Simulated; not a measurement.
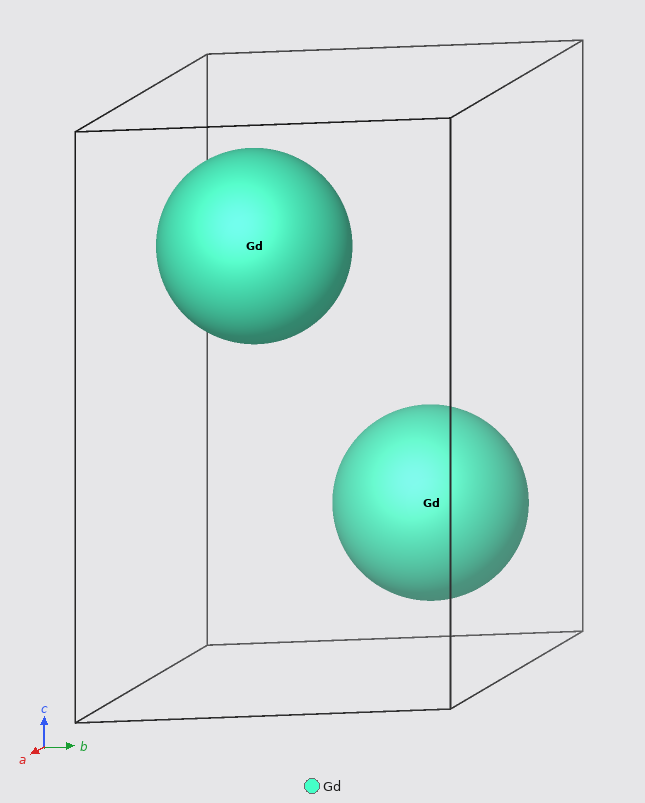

Shown here is a spheres-only view of the crystal, taken slightly off an axis. The parallelepiped is the unit cell.

### How many atoms belong to the cell?

2 (gadolinium), counting shared atoms by their share.

### Which ideal structure underlies this cell?

Strictly the space group is P-1 (No. 2, within 0.01 Å). It is a distorted form of a primitive hexagonal structure, space group P6_3/mmc (No. 194) within 0.45 Å: hexagonal close-packed (Mg type).

The structure comes from a measured structure from the Crystallography Open Database. The cell was then strained or its atoms displaced on purpose. It was run through an electronic-structure code as a DFT input.

Cost: the run behind this (2 atoms in its input) took 4.9 min of wall time on one thread (processor not recorded). The program was a development build.
